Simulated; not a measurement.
The coordinates of a crystal:

```yaml
crystal:
  lattice:
    - [7.70157, 0.00000, 0.00000]
    - [-3.85079, 6.66976, 0.00000]
    - [0.00000, 0.00000, 26.64045]
  atoms:
    - { symbol: P, position: [0.50000, 0.00000, 0.32631] }
    - { symbol: P, position: [0.50000, 0.50000, 0.32631] }
    - { symbol: P, position: [0.00000, 0.00000, 0.32631] }
    - { symbol: P, position: [0.00000, 0.50000, 0.32631] }
    - { symbol: Ga, position: [0.16667, 0.83333, 0.35581] }
    - { symbol: Ga, position: [0.16667, 0.33333, 0.35581] }
    - { symbol: Ga, position: [0.66667, 0.83333, 0.35581] }
    - { symbol: Ga, position: [0.66667, 0.33333, 0.35581] }
    - { symbol: P, position: [0.66667, 0.83333, 0.44433] }
    - { symbol: P, position: [0.66667, 0.33333, 0.44433] }
    - { symbol: P, position: [0.16667, 0.83333, 0.44433] }
    - { symbol: P, position: [0.16667, 0.33333, 0.44433] }
    - { symbol: Ga, position: [0.33379, 0.66593, 0.47306] }
    - { symbol: Ga, position: [0.33391, 0.16841, 0.47399] }
    - { symbol: Ga, position: [0.83260, 0.66580, 0.47192] }
    - { symbol: Ga, position: [0.83336, 0.16681, 0.47179] }
    - { symbol: P, position: [0.80758, 0.65100, 0.56253] }
    - { symbol: P, position: [0.83286, 0.16559, 0.56550] }
    - { symbol: P, position: [0.34833, 0.65514, 0.56580] }
    - { symbol: P, position: [0.34359, 0.19366, 0.56709] }
    - { symbol: Ga, position: [0.50827, 0.50465, 0.62347] }
    - { symbol: Ga, position: [0.48426, 0.99485, 0.57582] }
    - { symbol: Ga, position: [0.00804, 0.51435, 0.57471] }
    - { symbol: Ga, position: [0.00391, 0.98744, 0.58136] }
    - { symbol: O, position: [0.93667, 0.94156, 0.66363] }
    - { symbol: H, position: [0.81245, 0.80863, 0.66437] }
    - { symbol: H, position: [0.89404, 0.03627, 0.67369] }
```

Q: What would you see if this were drawn?

A: It has the composition Ga12P12H2O. In the cell are 12 Ga, 12 P, 2 H, 1 O, which makes 1 formula unit. O is linked to two H and one Ga in a trigonal pyramidal arrangement (0.98 to 0.99 Å to H, 2.24 Å to Ga). The coordination shell of H holds one O at 0.98 to 0.99 Å. The contacts within bonding distance build Ga12P12H2O layers parallel to (001).

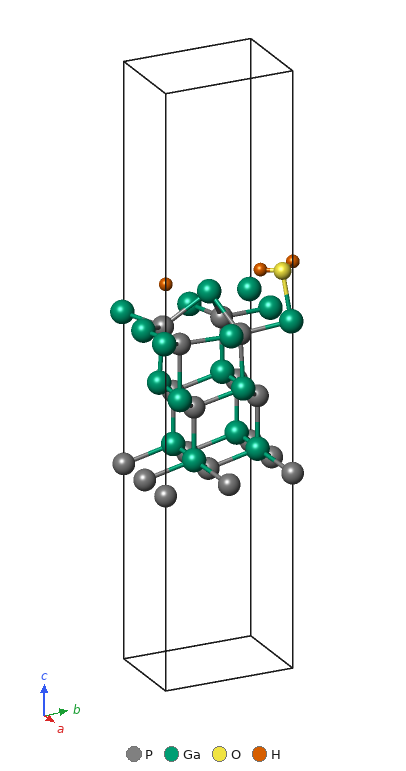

Ball-and-stick drawing of the structure, looking slightly off an axis. The outline marks the simulation cell. Colours: gallium teal, phosphorus grey, hydrogen orange, oxygen yellow.

Starting structure: a structure based on an entry of the Crystallography Open Database, from which, or from its relaxed cell, a slab was cut and an adsorbate added. The atoms were relaxed in a fixed cell with DFT PBE+D3(BJ), scalar-relativistic, plane waves, PAW, but for twelve held in place.

Some atoms or directions were held in place while the rest relaxed, and force components of up to 0.6 eV/Å remain.

Cost: a run of the PBE+D3(BJ) relaxation behind this (27 atoms in its input) took 38 min on 4 threads of Intel Xeon Platinum 8259CL (Skylake/Cascade Lake), with a peak memory of 4.1 GiB. The command was `dft run input.yaml --threads 4 --pin off --max-ram 10240MiB --backend cpu --events-out ev --progress --plain --runs-dir out`. The host was shared, and the program was a development build.
